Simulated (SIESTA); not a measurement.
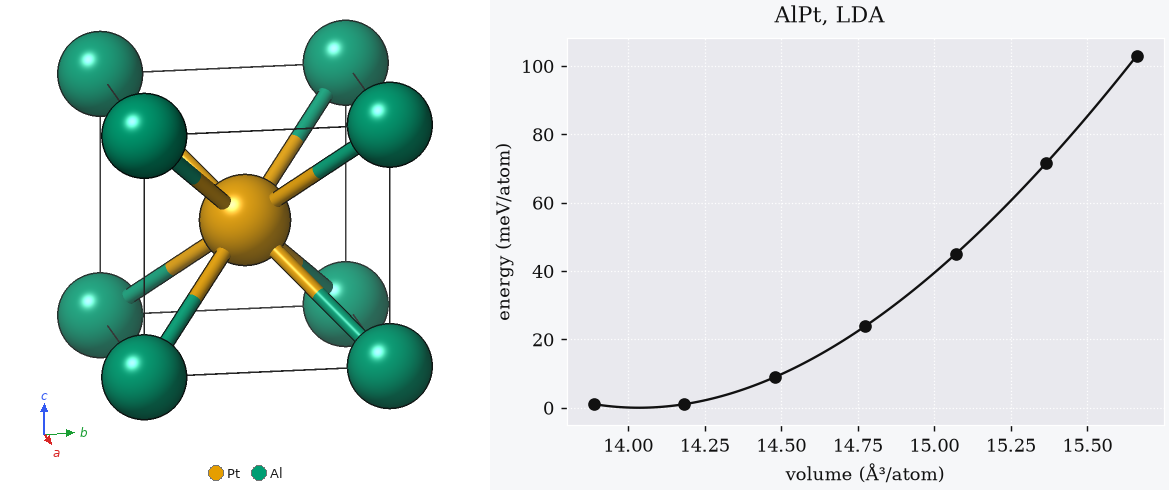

Plotted: energy against volume for AlPt, space group Pm-3m (No. 221). The conventional cell is drawn beside the plot.

Cell as given: a = 3.092 Å, b = 3.092 Å, c = 3.092 Å, α = 90.00°, β = 90.00°, γ = 90.00°; 2 atoms.

Computed with SIESTA 5.4.2: DFT in numerical atomic orbitals with pseudopotentials, no spin polarisation; energies at scaled volumes of the given cell, shape and fractions fixed, counted from the fit's minimum, third-order Birch-Murnaghan fit. Level: LDA.

| setting | value |
| --- | --- |
| k mesh | 9×9×9 |
| occupations | Fermi–Dirac |
| smearing width | 0.05 eV |
| potentials | PseudoDojo 0.4 standard, converted to PSML, two zetas on semicore shells |
| program settings | basis DZP, mesh cutoff 800 Ry |

Give the fitted equation-of-state parameters.

Answer. A third-order Birch–Murnaghan fit gives V0 = 14.04 Å³/atom, B0 = 217 GPa and B′ = 4.9.

Keep in mind: mulliken charges mean little with such far-reaching orbitals; short basis over semicore shells; spin-orbit coupling left out, heavy elements.

Run time: a run of the LDA equation of state behind this (2 atoms in its input) took 9.4 min of wall time on one thread of Intel Xeon 6975P-C (Granite Rapids). The host was shared, so the time is rough.
